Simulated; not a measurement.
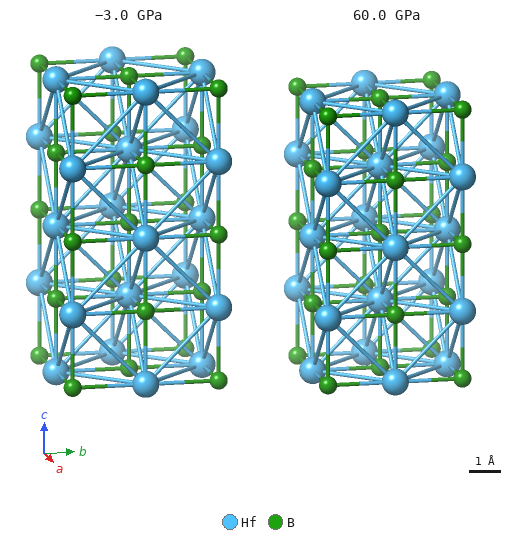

Solid HfB (set up in Fm-3m), relaxed (cell and atoms) at several target pressures. The picture shows the first and the last member. Style: ball-and-stick. Shown: the conventional cell (4 times the calculation's cell), repeated 1 × 1 × 2 with one cell outlined, slightly off an axis. Lengths and directions refer to the drawn axes.

Computed with an electronic-structure code: DFT PBE, scalar-relativistic, plane waves, PAW. (plane-wave cutoff 420 eV; k-point mesh 16 × 16 × 16; occupations gaussian; smearing width 0.1 eV; no spin polarisation; cell and atoms relaxed; force threshold 0.008 eV/Å)

```
pressure (GPa)  volume (Å³/atom)  a (Å)
          −3.0            14.381  4.864
           0.0            14.118  4.834
           3.0            13.880  4.806
           8.0                 ?      ?
          15.0            13.079  4.712
          30.0            12.318  4.619
          60.0            11.228  4.479
```

Fill in the missing row.

Murnaghan's form V = V₀(1 + B′P/B₀)^(−1/B′), with V₀ = 14.118 Å³ from the row at zero pressure, fits the other rows with B₀ = 171 GPa and B′ = 3.48 (largest miss 0.007 Å³). At 8.0 GPa it gives 14.118 × (1 + 3.48 × 8.0/171)^(−1/3.48) = 13.519 Å³ per atom. The calculation gives 13.518 Å³/atom (a = 4.764 Å). The estimate is 0.001 Å³/atom too high. From the first member to the last: Hf–Hf 3.439 → 3.167 Å, B–Hf 2.432 → 2.239 Å.

The whole series:

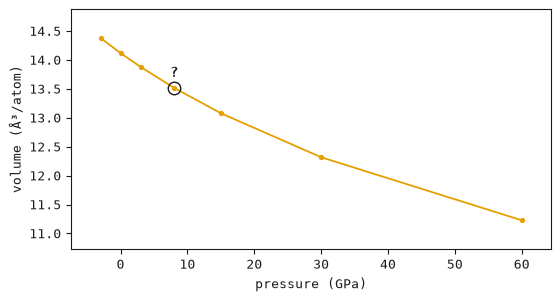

Timing: 7 of the runs behind this (inputs of 2 atoms) took 3.6 to 18 s of wall time each (median 17 s), on 1 to 4 threads of Arm Neoverse V2 (where recorded). Among them: PBE cell relaxation, 3.6 s on 4 threads. Some hosts were shared, so the times are rough. The program was a development build.
